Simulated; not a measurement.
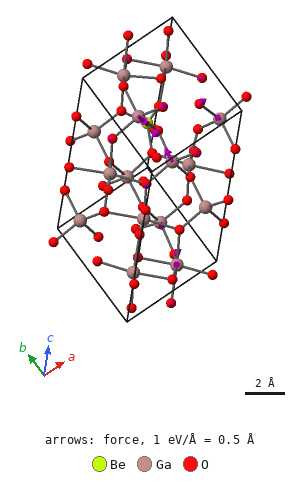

Starting geometry of a defect cell of composition BeGa$_{15}$O$_{24}$ (cell charge −1) with the computed forces as purple arrows. The picture is a ball-and-stick view of the cell of the calculation, seen from a free direction.

Method: DFT PBE, scalar-relativistic, plane waves, PAW. Set-up: plane-wave cutoff 420 eV; k-point mesh 2 × 2 × 2; occupations gaussian; smearing width 0.02 eV; mesh shifted by (0.5, 0.5, 0.5); no spin polarisation; atoms relaxed in a fixed cell; force threshold 0.03 eV/Å; at most 40 steps.

### Is this structure relaxed? If not, where do the atoms go?

It isn't relaxed: the largest force vector, on a Ga atom, is 1.79 eV/Å. The final displacements follow the starting forces only in part (cosine between the two patterns 0.62). The atom that moves furthest is an O atom (0.13 Å along [1 −1 1]). By element the largest moves are O 0.13 Å, Be 0.09 Å, Ga 0.06 Å. The cell doesn't change. Some distances before and after: Ga–O 1.865 → 1.814 Å, Ga–O 2.023 → 1.982 Å, Be–O 1.648 → 1.685 Å, Ga–O 1.896 → 1.866 Å. Among the angles between lasting bonds that change: O–Ga–O 103.8° → 108.1°, O–Ga–O 104.5° → 108.5°, O–Ga–O 106.7° → 110.4°. Over 4 geometry steps the energy falls by 0.264 eV per cell of the calculation. Largest force component: 1.5 eV/Å at the start, 0.018 eV/Å at the end. Cost: 43 s on 8 threads of Arm Neoverse V2 (shared host), peak memory 2 GiB.

Limits of the set-up: the periodic images lie only 7.6 Å apart, so the values are limited by the cell's size; the cell is charged, on a uniform background, and energies carry no finite-size correction.
